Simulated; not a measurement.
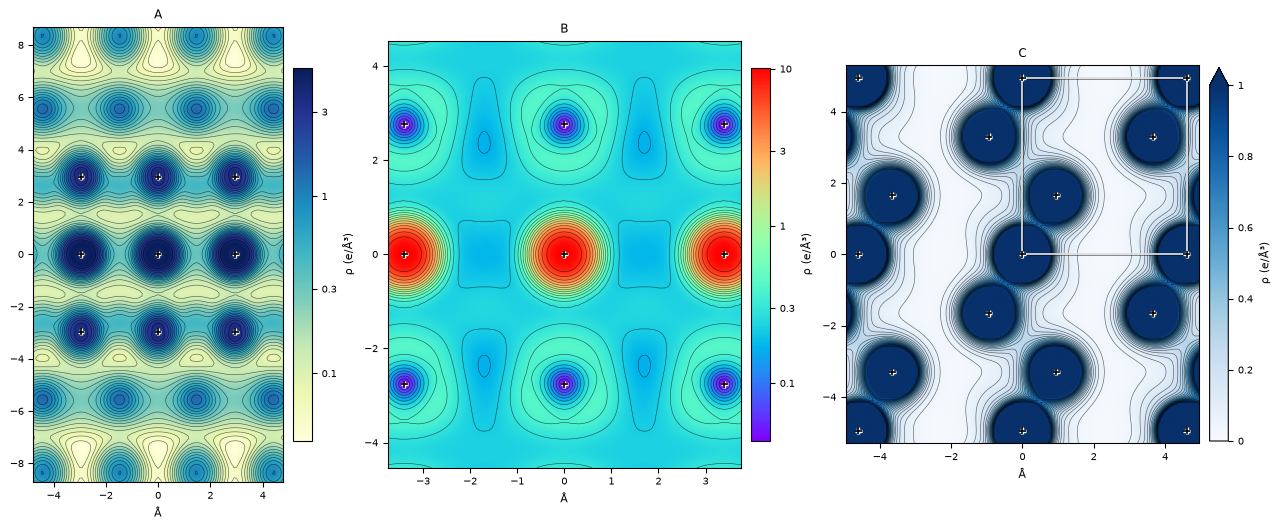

The valence charge density (pseudo) of 3 systems, each on a plane through atoms (crosses mark nuclei in the plane).

Level of theory: Kohn-Sham DFT of a periodic cell, PBEsol, built-in PAW.

System 1: TiSi$_{2}$, the (100) plane of the conventional cell. Space group Immm; a cell that goes back to a database of computed crystals (as listed there, or changed since), not necessarily the ambient phase.

System 2: MnO$_{2}$, the (110) plane of the conventional cell. Space group P-3m1; a cell that goes back to a database of computed crystals (as listed there, or changed since), not necessarily the ambient phase; computed pressure about −2 GPa in this cell; spin-polarised.

```cif
data_structure
_symmetry_space_group_name_H-M 'P 1'
_symmetry_Int_Tables_number 1
_cell_length_a 2.8566
_cell_length_b 2.8566
_cell_length_c 4.6014
_cell_angle_alpha 90.000
_cell_angle_beta 90.000
_cell_angle_gamma 120.000
_cell_volume 32.52
loop_
_atom_site_label
_atom_site_type_symbol
_atom_site_fract_x
_atom_site_fract_y
_atom_site_fract_z
_atom_site_occupancy
Mn1 Mn 0.00000 0.00000 0.50000 1
O1 O 0.33333 0.66667 0.70629 1
O2 O 0.66667 0.33333 0.29371 1
```

System 3: WN$_{2}$, the (100) plane of the conventional cell. Space group R-3m; computed pressure about −29 GPa in this cell.

```xyz
9
Lattice="2.9467 0.0000 0.0000 -1.4733 2.5519 0.0000 0.0000 0.0000 16.7217" Properties=species:S:1:pos:R:3 pbc="T T T"
W     0.0000    0.0000    0.0000
W     1.4734    0.8506    5.5738
W     0.0000    1.7013   11.1478
N     1.4734    0.8506    2.6141
N     0.0000    1.7013    8.1881
N     0.0000    0.0000   13.7619
N     0.0000    0.0000    2.9597
N     1.4734    0.8506    8.5336
N     0.0000    1.7013   14.1076
```

### Match each panel to its system.

Panel A is system 3, WN$_{2}$: the plane holds W and N. W–W (2.95 Å): ρ is about 0.32 e/Å³ halfway. Panel B is system 1, TiSi$_{2}$: the plane holds Ti and Si. Ti–Si (2.76 Å): ρ is about 0.27 e/Å³ halfway. Panel C is system 2, MnO$_{2}$: the plane holds Mn and O. Mn–O (1.90 Å): the density is about 0.81 e/Å³ at the midpoint.

Wall-clock times with 3 atoms in the input: PBEsol single point (2 runs), 6.8 to 13 s each; PBEsol band structure, 13 s. They ran on one thread of Intel Xeon at 2.3 GHz. Launch command: `dft run input.yaml --threads 1 --pin off --max-ram 3584MiB --backend cpu --events-out ev --progress --plain --runs-dir out`. This isn't a like-for-like benchmark. The hosts were shared, so the times are rough. The program was a development build.
